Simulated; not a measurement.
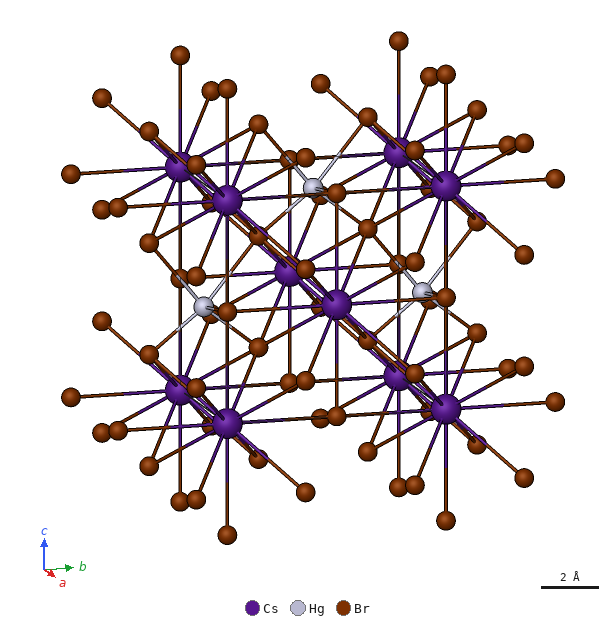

A ball-and-stick rendering, viewed slightly off an axis. The lines enclose the conventional unit cell; boundary atoms appear with their images. Some neighbours outside the box are added. Cell: a = 5.770 Å, b = 8.160 Å, c = 8.160 Å, α = 90.00°, β = 90.00°, γ = 90.00°.

- Its composition is CsHgBr3.
- Symmetry: Amm2 (No. 38), base-centred orthorhombic lattice.
- Counting shared atoms by their share gives 2 Cs, 2 Hg, 6 Br, or 10 atoms.
- Cs is linked to twelve Br in a cuboctahedral arrangement at about 4.1 Å. The neighbours of Hg are six Br in a distorted octahedral arrangement at about 2.6 to 3.2 Å. Br is coordinated by four Cs and two Hg in a distorted octahedral arrangement (about 4.1 Å to Cs, 2.6 to 3.2 Å to Hg).
- The bonds build a three-dimensional framework.

Origin of the cell: a structure as deposited in the Crystallography Open Database. The cell was then strained or its atoms displaced on purpose. It went into a calculation with the program.

Time and hardware: the PBEsol single point behind this (5 atoms in its input) took 88 s (wall time) on one thread of Arm Neoverse V1, with a peak memory of 0.68 GiB. The host was shared, so the time is rough. The program was a development build.
